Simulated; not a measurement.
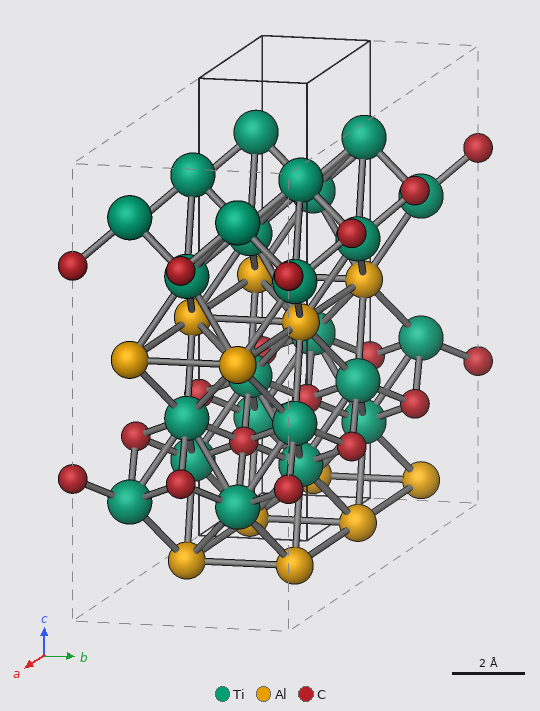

View from a general direction, drawn as a ball-and-stick model. The solid frame is a single conventional unit cell within a 3×2×1 block.

Ti2AlC, space group P3m1 (No. 156), a = 3.05 Å, b = 3.05 Å, c = 14.72 Å, α = 90.00°, β = 90.00°, γ = 120.00°.

Method used: DFT r2SCAN, scalar-relativistic, plane waves, PAW. It ran with a kinetic-energy cutoff of 500 eV, k-points about 0.17 Å⁻¹ apart, Gaussian smearing of 0.15 eV, no spin polarisation.

Metal or not?

Answer. A metal: bands cross the Fermi level.

Would the cell expand or shrink if it could?

Answer. The computed pressure is -2.9 GPa (stretched: it would shrink). The stress isn't hydrostatic: its largest component is 7.6 GPa in size.

It derives from a structure listed in the Materials Project. The cell was then strained or its atoms displaced on purpose. It was the input of a calculation with the program.

At this level of theory the run's own cell isn't at rest (force components up to 1.1 eV/Å), so its distances can differ from those at equilibrium, the more so the softer the solid.

Cost: the r2SCAN single point behind this (8 atoms in its input) took 29 s on 2 threads of Intel Xeon Platinum 8259CL (Skylake/Cascade Lake), with a peak memory of 0.78 GiB. Launch command: `dft run input.yaml --threads 2 --pin off --max-ram 5120MiB --backend cpu --events-out ev --progress --plain --runs-dir out`. The host was shared, and the program was a development build.
